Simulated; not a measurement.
**Single-point calculation, with input and output: NaFeF3 (part 1 of 2)**

NaFeF3 (10 atoms in the cell), computed with DFT LDA+U, scalar-relativistic, plane waves, PAW, Ueff = 1 eV on Fe atom 3 d; Ueff = 1 eV on Fe atom 4 d, spin-polarised.

The structure derives from an entry of the Crystallography Open Database. It belongs to a series of runs on one base structure; here: random orbitals: harmonics, high filling. Figures and captions count atoms from 1; the log counts them from 0 in places.

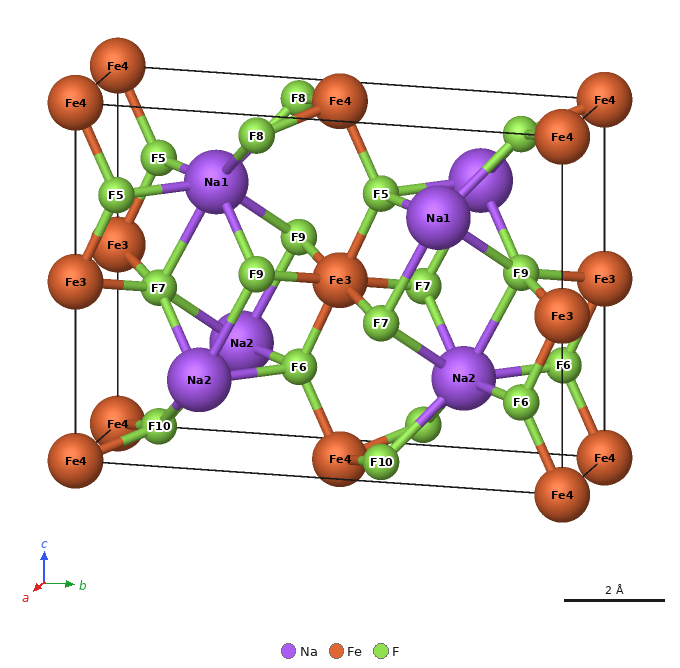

Fig. 1: The structure (ball-and-stick view of the cell 2 times as large as that of the calculation, set on its symmetry axes, seen slightly off an axis; atoms are numbered from 1 in the order of the input). An atom can appear more than once, as a periodic image.

Input file:
```yaml
crystal:
  lattice:
    - [1.56887018, -5.10435059, 0.0]
    - [1.56887018, 5.10435059, 0.0]
    - [0.0, 0.0, 7.45875086]
  atoms:
    - { symbol: Na, position: [0.2543, 0.7457, 0.75] }
    - { symbol: Na, position: [0.7457, 0.2543, 0.25] }
    - { symbol: Fe, position: [0.0, 0.0, 0.5], spin: 4.0 }
    - { symbol: Fe, position: [0.0, 0.0, 0.0], spin: -4.0 }
    - { symbol: F, position: [0.9158, 0.0842, 0.75] }
    - { symbol: F, position: [0.0842, 0.9158, 0.25] }
    - { symbol: F, position: [0.3722, 0.6278, 0.4437] }
    - { symbol: F, position: [0.6278, 0.3722, 0.9437] }
    - { symbol: F, position: [0.6278, 0.3722, 0.5563] }
    - { symbol: F, position: [0.3722, 0.6278, 0.0563] }
basis:
  ecutwfc: 420
  ecutrho_ratio: 4
kpoints:
  mp_grid: { grid: [6, 6, 3] }
hamiltonian:
  xc: lda
  hubbard:
    sites:
      - { site: 2, l: d, u_eff: 1.0, starting_ns: [{ spin: up, occupation_matrix: s2up }, { spin: down, occupation_matrix: s2down }] }
      - { site: 3, l: d, u_eff: 1.0, starting_ns: [{ spin: up, occupation_matrix: s3up }, { spin: down, occupation_matrix: s3down }] }
    occupation_matrices:
      s2up:
        matrix:
          - [0.97, 0.0, 0.0, 0.0, 0.0]
          - [0.0, 0.97, 0.0, 0.0, 0.0]
          - [0.0, 0.0, 0.97, 0.0, 0.0]
          - [0.0, 0.0, 0.0, 0.97, 0.0]
          - [0.0, 0.0, 0.0, 0.0, 0.97]
      s2down:
        matrix:
          - [0.02, 0.0, 0.0, 0.0, 0.0]
          - [0.0, 0.02, 0.0, 0.0, 0.0]
          - [0.0, 0.0, 0.02, 0.0, 0.0]
          - [0.0, 0.0, 0.0, 0.97, 0.0]
          - [0.0, 0.0, 0.0, 0.0, 0.02]
      s3up:
        matrix:
          - [0.02, 0.0, 0.0, 0.0, 0.0]
          - [0.0, 0.02, 0.0, 0.0, 0.0]
          - [0.0, 0.0, 0.02, 0.0, 0.0]
          - [0.0, 0.0, 0.0, 0.97, 0.0]
          - [0.0, 0.0, 0.0, 0.0, 0.02]
      s3down:
        matrix:
          - [0.97, 0.0, 0.0, 0.0, 0.0]
          - [0.0, 0.97, 0.0, 0.0, 0.0]
          - [0.0, 0.0, 0.97, 0.0, 0.0]
          - [0.0, 0.0, 0.0, 0.97, 0.0]
          - [0.0, 0.0, 0.0, 0.0, 0.97]
    ns_hold: { iters: 12 }
scf:
  occupations: { method: gaussian, width: 0.05 }
  lower_state_search: "off"
  max_iter: 150
output:
  forces: true
  stress: true
  eigenvalues: true
  populations: true
  hubbard: { sites: [{ site: 2, l: d }, { site: 3, l: d }] }
  write_density: true
  write_potential: true
  elf: true
  volumetric_format: npy
magnetization:
  spin_polarized: true
```

Hardware: 8 threads of Arm Neoverse V2, 24 GiB of memory available, shared host.

Command:
```bash
dft run input.yaml --threads 8 --pin off --max-ram 12288MiB --backend cpu --events-out ev --progress --plain --runs-dir out
```

What the program printed:
```
Na: projections on atomic orbitals take those of the free atom [He] 2s2 2p6 3s1, of charge +0.00 (hamiltonian.pseudopotentials.projection_atoms); the dataset's partial waves leave at most 1.8e-8 of an orbital's norm unspanned inside its sphere
Fe: projections on atomic orbitals take those of the free atom [Ne] 3s2 3p6 3d6 4s2, of charge +0.00 (hamiltonian.pseudopotentials.projection_atoms); the dataset's partial waves leave at most 1.1e-6 of an orbital's norm unspanned inside its sphere
F: projections on atomic orbitals take those of the free atom [He] 2s2 2p5, of charge +0.00 (hamiltonian.pseudopotentials.projection_atoms); the dataset's partial waves leave at most 1.6e-8 of an orbital's norm unspanned inside its sphere
Engine: dft, aarch64-unknown-linux-gnu
Pseudopotentials: kind: paw
Pseudopotential: Na, paw, valence charge 9, recommended cutoff 420 eV (normal), Na.paw
Pseudopotential: Fe, paw, valence charge 16, recommended cutoff 420 eV (normal), Fe.paw
Pseudopotential: F, paw, valence charge 7, recommended cutoff 420 eV (normal), F.paw
Functional definition: SPW92
  exchange = slater_x
  correlation = pw_c
Crystal: 10 atoms, lattice volume = 119.460 Å³
Basis set: ecut = 420 eV, 2333 PW (Γ)
Bands: 60, of which v1, the nominal top of the filled ones, is band 46 counted from 1 (45 counted from 0)
Symmetry: 4 space group operations
Space group: C2/m (ITA 12), of the structure as read, at distance tolerance 4.9e-5 Å
Magnetic group: BNS 63.463 (UNI 561), of the structure as read, at distance tolerance 4.9e-5 Å
k-points: 34 of 108
Non-local potential: Na, projectors of the file, l = 0: 3, l = 1: 2, l = 2: 1
Non-local potential: Fe, projectors of the file, l = 0: 3, l = 1: 2, l = 2: 3, l = 3: 1
Non-local potential: F, projectors of the file, l = 0: 2, l = 1: 2, l = 2: 1
PAW form: soft (Blöchl's): semilocal exchange-correlation on the pseudo side does not see the compensation charge
PAW frozen core: Na, regenerated for the run's functional, and the local potential with it (the file was generated under x = pbe(κ = 0.804, μ = 0.2195149727645171), c = pbe(β = 0.06672455060314922))
PAW frozen core: Fe, regenerated for the run's functional, and the local potential with it (the file was generated under x = pbe(κ = 0.804, μ = 0.2195149727645171), c = pbe(β = 0.06672455060314922))
PAW frozen core: F, regenerated for the run's functional, and the local potential with it (the file was generated under x = pbe(κ = 0.804, μ = 0.2195149727645171), c = pbe(β = 0.06672455060314922))
PAW one-centre angular grid: Na, 110 points (default); XC on 64 Gauss nodes
PAW one-centre angular grid: Fe, 590 points (default); XC on 64 Gauss nodes
PAW one-centre angular grid: F, 110 points (default); XC on 64 Gauss nodes
Initial density: superposition of atomic densities (chi_scale 0.1, normalization cell, long waves kept (reshape's long-wave potential 0.00 eV rms))
Starting moments: Σ|m| = 8 μB on 2 of 10 sites
Starting magnetic order: altermagnet, d-wave, planar spin-momentum locking; spin-degenerate planes through Γ normal to [0 0 1], [1 -1 0] of the run's lattice
Initial wavefunctions: pseudopotential atomic-orbital guess
Functional: x = slater, c = lda
SCF iter   1: F=—  HF=-16582.708206 eV  |F-HF|=—  |Δ(HF+E_count)|=         —  Δρ=3.55e-1 (↑3.55e-1 ↓3.55e-1)  dr2=4.40e2  dr2_m=3.40e1  M=-0.000 μB ∫|m|=2.280 μB  β_m=0.30  ethr=3.10e-3  ⟨swp⟩=5.9  Hψ=14771  notcnv=0  defer=9
preconditioner: auto → Kerker (q_TF=auto, 2.612 Å⁻¹)  [metal: Δε(μ)=0.001 eV  Ē_g=17.475 eV  σ=0.050 eV  W_gap=0.01  n_scr=34 (ndim 8)  ℏωp=28.8 eV  f_vac=0.000  D(μ)=15.63/eV (n_scr^D=230)]
spin=Collinear: Kerker preconditioning applied to the charge; magnetization (m = ρ↑ − ρ↓) channel mixes plain (no charge-response kernel on spin).
SCF iter   2: F=—  HF=-16543.631648 eV  |F-HF|=—  |Δ(HF+E_count)|=    3.91e1  Δρ=9.71e-2 (↑9.71e-2 ↓9.71e-2)  dr2=1.49e1  dr2_m=2.94e0  M=-0.000 μB ∫|m|=7.810 μB  β_m=1.00  ethr=3.10e-3  ⟨swp⟩=4.0  Hψ=12132  notcnv=0  defer=420
preconditioner: auto → Resta (q_TF=auto, 2.612 Å⁻¹)  ε∞=5.4  [insulator: Δε(μ)=0.174 eV  Ē_g=11.161 eV  σ=0.050 eV  W_gap=0.64  n_scr=34 (ndim 8)  ℏωp=23.5 eV  f_vac=0.000  D(μ)=2.27/eV (n_scr^D=10)  ε∞_Penn≈5.4]
spin=Collinear: Resta preconditioning applied to the charge; magnetization (m = ρ↑ − ρ↓) channel mixes plain (no charge-response kernel on spin).
SCF iter   3: F=—  HF=-16539.259055 eV  |F-HF|=—  |Δ(HF+E_count)|=    4.37e0  Δρ=4.38e-2 (↑4.38e-2 ↓4.38e-2)  dr2=4.22e0  dr2_m=3.74e-2  M=0.000 μB ∫|m|=7.801 μB  β_m=1.00  ethr=3.10e-3  ⟨swp⟩=3.1  Hψ=8510  notcnv=0  defer=584
SCF iter   4: F=—  HF=-16539.444951 eV  |F-HF|=—  |Δ(HF+E_count)|=   1.86e-1  Δρ=2.00e-2 (↑2.00e-2 ↓2.00e-2)  dr2=1.27e0  dr2_m=4.10e-2  M=-0.000 μB ∫|m|=7.765 μB  β_m=0.30  ethr=3.10e-3  ⟨swp⟩=4.0  Hψ=8691  notcnv=0  defer=614
Mixer restart at iter 4: flushing history
spin-set hold released at iteration 4 (site moments contracting): the magnetisation degrees of freedom join the quasi-Newton model from the next iteration; the mixer history was flushed
SCF iter   5: F=—  HF=-16539.356552 eV  |F-HF|=—  |Δ(HF+E_count)|=   8.84e-2  Δρ=7.50e-3 (↑7.50e-3 ↓7.50e-3)  dr2=2.58e-1  dr2_m=1.48e-2  M=0.000 μB ∫|m|=7.804 μB  β_m=0.43  ethr=1.38e-3  ⟨swp⟩=3.0  Hψ=8125  notcnv=0  defer=536
SCF iter   6: F=—  HF=-16539.594929 eV  |F-HF|=—  |Δ(HF+E_count)|=   2.38e-1  Δρ=4.28e-3 (↑4.28e-3 ↓4.28e-3)  dr2=1.16e-1  dr2_m=3.46e-3  M=-0.000 μB ∫|m|=7.815 μB  β_m=0.61  ethr=2.81e-4  ⟨swp⟩=2.6  Hψ=8310  notcnv=0  defer=518
SCF iter   7: F=—  HF=-16539.618655 eV  |F-HF|=—  |Δ(HF+E_count)|=   2.37e-2  Δρ=1.31e-3 (↑1.31e-3 ↓1.31e-3)  dr2=1.42e-2  dr2_m=9.68e-5  M=0.000 μB ∫|m|=7.823 μB  β_m=0.77  ethr=1.26e-4  ⟨swp⟩=2.8  Hψ=7246  notcnv=0  defer=518
SCF iter   8: F=—  HF=-16539.615501 eV  |F-HF|=—  |Δ(HF+E_count)|=   3.15e-3  Δρ=8.99e-4 (↑8.99e-4 ↓8.99e-4)  dr2=3.82e-3  dr2_m=4.59e-5  M=-0.000 μB ∫|m|=7.820 μB  β_m=0.79  ethr=1.55e-5  ⟨swp⟩=2.2  Hψ=6152  notcnv=0  defer=518
SCF iter   9: F=—  HF=-16539.614535 eV  |F-HF|=—  |Δ(HF+E_count)|=   9.66e-4  Δρ=3.15e-4 (↑3.15e-4 ↓3.14e-4)  dr2=3.73e-4  dr2_m=8.47e-6  M=0.000 μB ∫|m|=7.821 μB  β_m=0.82  ethr=4.16e-6  ⟨swp⟩=2.0  Hψ=5986  notcnv=0  defer=518
SCF iter  10: F=—  HF=-16539.614449 eV  |F-HF|=—  |Δ(HF+E_count)|=   8.60e-5  Δρ=1.44e-4 (↑1.44e-4 ↓1.44e-4)  dr2=5.84e-5  dr2_m=2.82e-7  M=-0.000 μB ∫|m|=7.821 μB  β_m=0.74  ethr=4.06e-7  ⟨swp⟩=2.0  Hψ=6008  notcnv=0  defer=518
SCF iter  11: F=—  HF=-16539.614444 eV  |F-HF|=—  |Δ(HF+E_count)|=   5.75e-6  Δρ=5.15e-5 (↑5.15e-5 ↓5.12e-5)  dr2=6.52e-6  dr2_m=4.28e-7  M=0.000 μB ∫|m|=7.821 μB  β_m=0.82  ethr=6.35e-8  ⟨swp⟩=2.0  Hψ=6116  notcnv=0  defer=518
SCF iter  12: F=—  HF=-16539.614445 eV  |F-HF|=—  |Δ(HF+E_count)|=   9.78e-7  Δρ=1.63e-5 (↑1.63e-5 ↓1.63e-5)  dr2=7.52e-7  dr2_m=2.99e-8  M=-0.000 μB ∫|m|=7.821 μB  β_m=0.84  ethr=7.09e-9  ⟨swp⟩=2.1  Hψ=5243  notcnv=0  defer=518
SCF iter  13: F=—  HF=-16539.614445 eV  |F-HF|=—  |Δ(HF+E_count)|=   1.06e-8  Δρ=3.66e-6 (↑3.66e-6 ↓3.66e-6)  dr2=7.40e-8  dr2_m=4.30e-10  M=0.000 μB ∫|m|=7.821 μB  β_m=0.84  ethr=1.09e-10  ⟨swp⟩=12.5  Hψ=29688  notcnv=0
Mixer restart at iter 13: flushing history
SCF iter  14: F=—  HF=-16539.614500 eV  |F-HF|=—  |Δ(HF+E_count)|=         —  Δρ=1.52e-5 (↑1.51e-5 ↓1.52e-5)  dr2=6.55e-7  dr2_m=1.10e-8  M=0.000 μB ∫|m|=7.821 μB  β_m=0.84  ethr=8.04e-11  ⟨swp⟩=2.2  Hψ=6708  notcnv=0
SCF iter  15: F=—  HF=-16539.676568 eV  |F-HF|=—  |Δ(HF+E_count)|=   6.21e-2  Δρ=3.95e-3 (↑3.95e-3 ↓3.95e-3)  dr2=8.61e-3  dr2_m=8.51e-3  M=-0.000 μB ∫|m|=7.815 μB  β_m=0.14  ethr=8.04e-11  ⟨swp⟩=4.2  Hψ=9309  notcnv=0
SCF iter  16: F=—  HF=-16539.679655 eV  |F-HF|=—  |Δ(HF+E_count)|=   3.09e-3  Δρ=3.91e-3 (↑3.91e-3 ↓3.91e-3)  dr2=8.53e-3  dr2_m=8.35e-3  M=-0.000 μB ∫|m|=7.815 μB  β_m=0.07  ethr=8.04e-11  ⟨swp⟩=4.0  Hψ=10873  notcnv=0
SCF iter  17: F=—  HF=-16539.680339 eV  |F-HF|=—  |Δ(HF+E_count)|=   6.84e-4  Δρ=3.77e-3 (↑3.77e-3 ↓3.77e-3)  dr2=8.05e-3  dr2_m=7.77e-3  M=-0.000 μB ∫|m|=7.814 μB  β_m=0.38  ethr=8.04e-11  ⟨swp⟩=3.9  Hψ=10028  notcnv=0
SCF iter  18: F=—  HF=-16539.686160 eV  |F-HF|=—  |Δ(HF+E_count)|=   5.82e-3  Δρ=3.68e-3 (↑3.68e-3 ↓3.68e-3)  dr2=8.13e-3  dr2_m=7.35e-3  M=-0.000 μB ∫|m|=7.813 μB  β_m=0.99  ethr=8.04e-11  ⟨swp⟩=4.1  Hψ=12963  notcnv=0  defer=2
SCF iter  19: F=—  HF=-16539.701485 eV  |F-HF|=—  |Δ(HF+E_count)|=   1.53e-2  Δρ=4.42e-3 (↑4.42e-3 ↓4.42e-3)  dr2=1.20e-2  dr2_m=1.06e-2  M=0.000 μB ∫|m|=7.810 μB  β_m=0.80  ethr=8.04e-11  ⟨swp⟩=5.0  Hψ=16232  notcnv=0  defer=57
SCF iter  20: F=—  HF=-16539.712848 eV  |F-HF|=—  |Δ(HF+E_count)|=   1.14e-2  Δρ=4.72e-3 (↑4.72e-3 ↓4.72e-3)  dr2=1.43e-2  dr2_m=1.20e-2  M=-0.000 μB ∫|m|=7.808 μB  β_m=1.00  ethr=8.04e-11  ⟨swp⟩=5.0  Hψ=16054  notcnv=0  defer=57
SCF iter  21: F=—  HF=-16539.715680 eV  |F-HF|=—  |Δ(HF+E_count)|=   2.83e-3  Δρ=5.52e-3 (↑5.52e-3 ↓5.52e-3)  dr2=2.00e-2  dr2_m=1.63e-2  M=-0.000 μB ∫|m|=7.805 μB  β_m=0.08  ethr=8.04e-11  ⟨swp⟩=5.5  Hψ=13278  notcnv=0  defer=57
SCF iter  22: F=—  HF=-16539.707650 eV  |F-HF|=—  |Δ(HF+E_count)|=   8.03e-3  Δρ=4.71e-3 (↑4.71e-3 ↓4.71e-3)  dr2=1.48e-2  dr2_m=1.19e-2  M=0.000 μB ∫|m|=7.809 μB  β_m=0.18  ethr=8.04e-11  ⟨swp⟩=5.0  Hψ=14847  notcnv=0  defer=100
SCF iter  23: F=—  HF=-16539.697399 eV  |F-HF|=—  |Δ(HF+E_count)|=   1.03e-2  Δρ=3.40e-3 (↑3.40e-3 ↓3.40e-3)  dr2=8.19e-3  dr2_m=6.11e-3  M=0.000 μB ∫|m|=7.813 μB  β_m=0.43  ethr=8.04e-11  ⟨swp⟩=5.2  Hψ=16978  notcnv=0  defer=350
SCF iter  24: F=—  HF=-16539.678494 eV  |F-HF|=—  |Δ(HF+E_count)|=   1.89e-2  Δρ=4.62e-3 (↑4.62e-3 ↓4.62e-3)  dr2=1.31e-2  dr2_m=1.17e-2  M=-0.000 μB ∫|m|=7.819 μB  β_m=0.92  ethr=8.04e-11  ⟨swp⟩=5.3  Hψ=16410  notcnv=0  defer=362
SCF iter  25: F=—  HF=-16539.713218 eV  |F-HF|=—  |Δ(HF+E_count)|=   3.47e-2  Δρ=5.06e-3 (↑5.06e-3 ↓5.06e-3)  dr2=1.79e-2  dr2_m=1.33e-2  M=0.000 μB ∫|m|=7.808 μB  β_m=0.37  ethr=8.04e-11  ⟨swp⟩=5.8  Hψ=16444  notcnv=0  defer=362
SCF iter  26: F=—  HF=-16539.735986 eV  |F-HF|=—  |Δ(HF+E_count)|=   2.28e-2  Δρ=6.57e-3 (↑6.57e-3 ↓6.57e-3)  dr2=2.62e-2  dr2_m=2.33e-2  M=0.000 μB ∫|m|=7.811 μB  β_m=0.14  ethr=8.04e-11  ⟨swp⟩=5.8  Hψ=16577  notcnv=0  defer=384
SCF iter  27: F=—  HF=-16539.765418 eV  |F-HF|=—  |Δ(HF+E_count)|=   2.94e-2  Δρ=7.00e-3 (↑7.00e-3 ↓7.00e-3)  dr2=3.57e-2  dr2_m=2.60e-2  M=0.000 μB ∫|m|=7.814 μB  β_m=0.20  ethr=8.04e-11  ⟨swp⟩=5.3  Hψ=16909  notcnv=0  defer=498
SCF iter  28: F=—  HF=-16539.518914 eV  |F-HF|=—  |Δ(HF+E_count)|=   2.47e-1  Δρ=2.97e-2 (↑2.97e-2 ↓2.97e-2)  dr2=4.91e-1  dr2_m=4.83e-1  M=0.000 μB ∫|m|=7.832 μB  β_m=0.07  ethr=8.04e-11  ⟨swp⟩=6.4  Hψ=18161  notcnv=0  defer=498  recentre
SCF iter  29: F=—  HF=-16539.744947 eV  |F-HF|=—  |Δ(HF+E_count)|=   2.26e-1  Δρ=1.33e-2 (↑1.33e-2 ↓1.33e-2)  dr2=9.86e-2  dr2_m=9.68e-2  M=0.000 μB ∫|m|=7.819 μB  β_m=0.32  ethr=8.04e-11  ⟨swp⟩=5.9  Hψ=17709  notcnv=0  defer=578
SCF iter  30: F=—  HF=-16539.696095 eV  |F-HF|=—  |Δ(HF+E_count)|=   4.89e-2  Δρ=5.52e-3 (↑5.52e-3 ↓5.52e-3)  dr2=1.76e-2  dr2_m=1.67e-2  M=0.000 μB ∫|m|=7.813 μB  β_m=0.13  ethr=8.04e-11  ⟨swp⟩=6.9  Hψ=18257  notcnv=0  defer=578
SCF iter  31: F=—  HF=-16539.735294 eV  |F-HF|=—  |Δ(HF+E_count)|=   3.92e-2  Δρ=9.94e-3 (↑9.94e-3 ↓9.94e-3)  dr2=5.48e-2  dr2_m=5.41e-2  M=0.000 μB ∫|m|=7.814 μB  β_m=0.23  ethr=8.04e-11  ⟨swp⟩=6.0  Hψ=17742  notcnv=0  defer=541  recentre
SCF iter  32: F=—  HF=-16539.659100 eV  |F-HF|=—  |Δ(HF+E_count)|=   7.62e-2  Δρ=8.12e-3 (↑8.12e-3 ↓8.12e-3)  dr2=3.73e-2  dr2_m=3.61e-2  M=0.000 μB ∫|m|=7.821 μB  β_m=0.03  ethr=8.04e-11  ⟨swp⟩=6.8  Hψ=18502  notcnv=0  defer=537
SCF iter  33: F=—  HF=-16539.684663 eV  |F-HF|=—  |Δ(HF+E_count)|=   2.56e-2  Δρ=7.77e-3 (↑7.77e-3 ↓7.77e-3)  dr2=3.35e-2  dr2_m=3.30e-2  M=0.000 μB ∫|m|=7.814 μB  β_m=0.03  ethr=8.04e-11  ⟨swp⟩=5.8  Hψ=16574  notcnv=0  defer=531
SCF iter  34: F=—  HF=-16539.739011 eV  |F-HF|=—  |Δ(HF+E_count)|=   5.43e-2  Δρ=1.28e-2 (↑1.28e-2 ↓1.28e-2)  dr2=9.43e-2  dr2_m=8.80e-2  M=0.000 μB ∫|m|=7.821 μB  β_m=0.04  ethr=8.04e-11  ⟨swp⟩=6.1  Hψ=18564  notcnv=0  defer=567  recentre
SCF iter  35: F=—  HF=-16539.727134 eV  |F-HF|=—  |Δ(HF+E_count)|=   1.19e-2  Δρ=1.48e-2 (↑1.48e-2 ↓1.48e-2)  dr2=1.23e-1  dr2_m=1.20e-1  M=0.000 μB ∫|m|=7.821 μB  β_m=0.06  ethr=8.04e-11  ⟨swp⟩=5.0  Hψ=16428  notcnv=0  defer=576
SCF iter  36: F=—  HF=-16539.355167 eV  |F-HF|=—  |Δ(HF+E_count)|=   3.72e-1  Δρ=3.54e-2 (↑3.54e-2 ↓3.54e-2)  dr2=6.56e-1  dr2_m=6.84e-1  M=0.000 μB ∫|m|=7.844 μB  β_m=0.04  ethr=8.04e-11  ⟨swp⟩=6.7  Hψ=19534  notcnv=0  defer=578  recentre
SCF iter  37: F=—  HF=-16539.716438 eV  |F-HF|=—  |Δ(HF+E_count)|=   3.61e-1  Δρ=6.56e-3 (↑6.56e-3 ↓6.56e-3)  dr2=2.41e-2  dr2_m=2.34e-2  M=0.000 μB ∫|m|=7.810 μB  β_m=0.04  ethr=8.04e-11  ⟨swp⟩=7.0  Hψ=21258  notcnv=0  defer=557
SCF iter  38: F=—  HF=-16539.692165 eV  |F-HF|=—  |Δ(HF+E_count)|=   2.43e-2  Δρ=6.58e-3 (↑6.58e-3 ↓6.58e-3)  dr2=2.45e-2  dr2_m=2.37e-2  M=0.000 μB ∫|m|=7.813 μB  β_m=0.03  ethr=8.04e-11  ⟨swp⟩=5.1  Hψ=17122  notcnv=0  defer=474
SCF iter  39: F=—  HF=-16539.714931 eV  |F-HF|=—  |Δ(HF+E_count)|=   2.28e-2  Δρ=1.24e-2 (↑1.24e-2 ↓1.24e-2)  dr2=8.64e-2  dr2_m=8.43e-2  M=0.000 μB ∫|m|=7.814 μB  β_m=0.02  ethr=8.04e-11  ⟨swp⟩=6.1  Hψ=16732  notcnv=0  defer=474  recentre
SCF iter  40: F=—  HF=-16539.719402 eV  |F-HF|=—  |Δ(HF+E_count)|=   4.47e-3  Δρ=9.27e-3 (↑9.27e-3 ↓9.27e-3)  dr2=4.84e-2  dr2_m=4.70e-2  M=0.000 μB ∫|m|=7.812 μB  β_m=0.01  ethr=8.04e-11  ⟨swp⟩=6.0  Hψ=18811  notcnv=0  defer=476
SCF iter  41: F=—  HF=-16539.702021 eV  |F-HF|=—  |Δ(HF+E_count)|=   1.74e-2  Δρ=4.40e-3 (↑4.40e-3 ↓4.40e-3)  dr2=1.33e-2  dr2_m=1.03e-2  M=-0.000 μB ∫|m|=7.811 μB  β_m=0.04  ethr=8.04e-11  ⟨swp⟩=5.9  Hψ=17442  notcnv=0  defer=410
SCF iter  42: F=—  HF=-16539.716333 eV  |F-HF|=—  |Δ(HF+E_count)|=   1.43e-2  Δρ=5.41e-3 (↑5.41e-3 ↓5.40e-3)  dr2=2.01e-2  dr2_m=1.56e-2  M=-0.000 μB ∫|m|=7.808 μB  β_m=0.11  ethr=8.04e-11  ⟨swp⟩=5.7  Hψ=16346  notcnv=0  defer=408
SCF iter  43: F=—  HF=-16539.690666 eV  |F-HF|=—  |Δ(HF+E_count)|=   2.57e-2  Δρ=3.75e-3 (↑3.75e-3 ↓3.75e-3)  dr2=9.75e-3  dr2_m=7.45e-3  M=-0.000 μB ∫|m|=7.815 μB  β_m=0.42  ethr=8.04e-11  ⟨swp⟩=5.9  Hψ=16116  notcnv=0  defer=408
SCF iter  44: F=—  HF=-16539.589845 eV  |F-HF|=—  |Δ(HF+E_count)|=   1.01e-1  Δρ=1.30e-2 (↑1.30e-2 ↓1.30e-2)  dr2=9.78e-2  dr2_m=9.31e-2  M=0.000 μB ∫|m|=7.837 μB  β_m=0.25  ethr=8.04e-11  ⟨swp⟩=6.3  Hψ=17050  notcnv=0  defer=408  recentre
```

Run time: the run behind this (10 atoms in its input) took 49 s of wall time on 8 threads of Arm Neoverse V2. The machine was shared, so the time is rough. The program was a development build.
